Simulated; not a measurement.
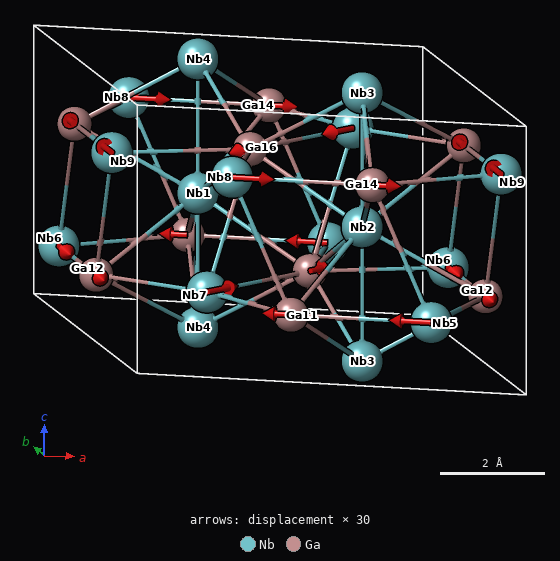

This is a relaxation of solid Nb$_{5}$Ga$_{3}$ (built on the database_193 type). The starting structure is drawn; red arrows show the displacements (the part carried along by the change of the cell is left out), magnified 30 times.

A ball-and-stick model of the cell of the calculation, seen slightly off an axis.

Case: structure listed in a database for this formula (P6_3/mcm, No. 193).

Computed with an electronic-structure code, DFT PBE, scalar-relativistic, plane waves, PAW.

Input file:
```yaml
crystal:
  lattice:
    - [7.7946458054, 0.0, 0.0]
    - [-3.8973229027, 6.7503612809, 0.0]
    - [0.0, 0.0, 5.300213]
  atoms:
    - { symbol: Nb, position: [0.33333333, 0.66666667, 0.5] }
    - { symbol: Nb, position: [0.66666667, 0.33333333, 0.5] }
    - { symbol: Nb, position: [0.66666667, 0.33333333, 0.0] }
    - { symbol: Nb, position: [0.33333333, 0.66666667, 0.0] }
    - { symbol: Nb, position: [0.755521, 0.0, 0.25] }
    - { symbol: Nb, position: [0.0, 0.755521, 0.25] }
    - { symbol: Nb, position: [0.244479, 0.244479, 0.25] }
    - { symbol: Nb, position: [0.244479, 0.0, 0.75] }
    - { symbol: Nb, position: [0.0, 0.244479, 0.75] }
    - { symbol: Nb, position: [0.755521, 0.755521, 0.75] }
    - { symbol: Ga, position: [0.395381, 0.0, 0.25] }
    - { symbol: Ga, position: [0.0, 0.395381, 0.25] }
    - { symbol: Ga, position: [0.604619, 0.604619, 0.25] }
    - { symbol: Ga, position: [0.604619, 0.0, 0.75] }
    - { symbol: Ga, position: [0.0, 0.604619, 0.75] }
    - { symbol: Ga, position: [0.395381, 0.395381, 0.75] }
basis:
  ecutwfc: 420
kpoints:
  mp_grid: { grid: [6, 6, 8] }
hamiltonian:
  xc: pbe
scf:
  occupations: { method: gaussian, width: 0.1 }
output:
  forces: true
  stress: true
  eigenvalues: true
relax:
  adjacent_minimum: "off"
  f_tol: 0.01
  max_steps: 80
  cell: { stress_tol: 0.05 }
```

Launched with:
```bash
dft run input.yaml --threads 1 --pin off --max-ram 2560MiB --backend cpu --events-out ev --progress --plain --runs-dir out
```

### Atoms of which element are displaced furthest, and by how much?

Niobium: up to 0.029 Å, against 0.021 Å for gallium.

### What happened in the run?

The largest moves relative to the cell, 0.029 Å, are those of Nb5, Nb6, Nb7, Nb8, Nb9 and Nb10. Nb8 goes along +a. By element the largest moves are Nb 0.029 Å, Ga 0.021 Å. The volume changes by −0.8 %, with a = b 7.795 → 7.776 Å (−0.2 %), c 5.300 → 5.285 Å (−0.3 %). Near-neighbour distances that change, for instance: Nb10–Ga13 2.899 → 2.872 Å, Nb1–Nb10 3.284 → 3.258 Å, Nb10–Ga14 2.694 → 2.675 Å, Nb10–Ga16 2.807 → 2.792 Å. The space group stays P6_3/mcm (No. 193). Over 3 accepted moves (5 points after the start) the energy falls by 24.0 meV per cell of the calculation. The largest force component goes from 0.099 to 0.0021 eV/Å. Pressure: −1.51 GPa at the start and −0.01 GPa at the end. The line search rejected the trial step at point 1 of the run, counted from 0. At 1 point the geometry stayed and the basis and grid were re-selected for the new cell (energy shift of 0.5 meV per cell of the calculation at most each time).

Time and hardware: the PBE cell relaxation behind this (16 atoms in its input) took 12 min of wall time on one thread of Intel Xeon Platinum 8259CL (Skylake/Cascade Lake), with a peak memory of 1.2 GiB. The host was shared, and the program was a development build.
